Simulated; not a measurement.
System: WN2, space group P-6m2 (No. 187), 3 atoms in the cell.

```cif
data_structure
_symmetry_space_group_name_H-M 'P 1'
_symmetry_Int_Tables_number 1
_cell_length_a 2.9253
_cell_length_b 2.9253
_cell_length_c 3.9126
_cell_angle_alpha 90.000
_cell_angle_beta 90.000
_cell_angle_gamma 120.000
_cell_volume 29.00
loop_
_atom_site_label
_atom_site_type_symbol
_atom_site_fract_x
_atom_site_fract_y
_atom_site_fract_z
_atom_site_occupancy
W1 W 0.66667 0.33333 0.50000 1
N1 N 0.00000 0.00000 0.81825 1
N2 N 0.00000 0.00000 0.18175 1
```

Computed with an electronic-structure code: DFT LDA, scalar-relativistic, plane waves, PAW, no spin polarisation, 12×12×8 k mesh, Gaussian smearing of 0.02 eV.

What will the band structure look like? The path is Γ–M–K–Γ–A–L–H–A|L–M|H–K.

A semiconductor. The gap along this path is 1.12 eV and indirect, from the valence-band top at H to the conduction-band bottom between H and A; the smallest direct gap is 1.42 eV, between H and A. The top valence level at H is a single band, not degenerate (spin aside). The top valence band spans 3.2 eV and the lowest conduction band 2.6 eV. The direct gaps are 2.01 eV at K, 5.34 eV at M and 5.63 eV at A.

The cell is at −16 GPa in this functional. Spin-orbit coupling is left out, which matters for W.

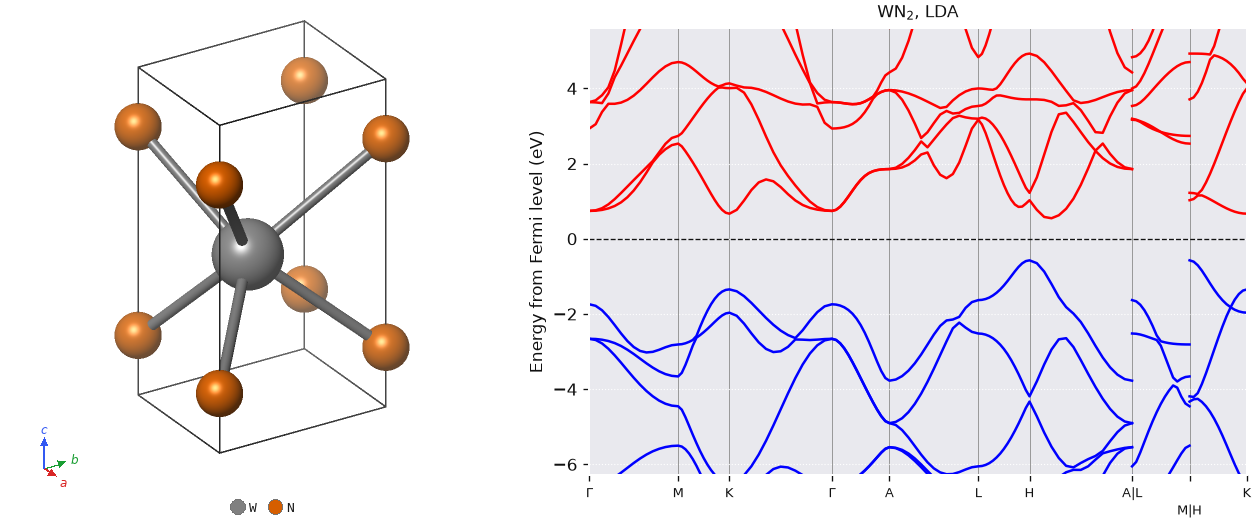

Band structure, beside the structure. Energies are counted from the Fermi level.

The LDA single point behind this (3 atoms in its input) needed 84 s of wall time on one thread of Intel Xeon at 2.5 GHz (Skylake/Cascade Lake), with a peak memory of 0.38 GiB. Launch command: `dft run input.yaml --threads 1 --pin off --max-ram 2560MiB --backend cpu --events-out ev --progress --plain --runs-dir out`. The host was shared, and the program was a development build.
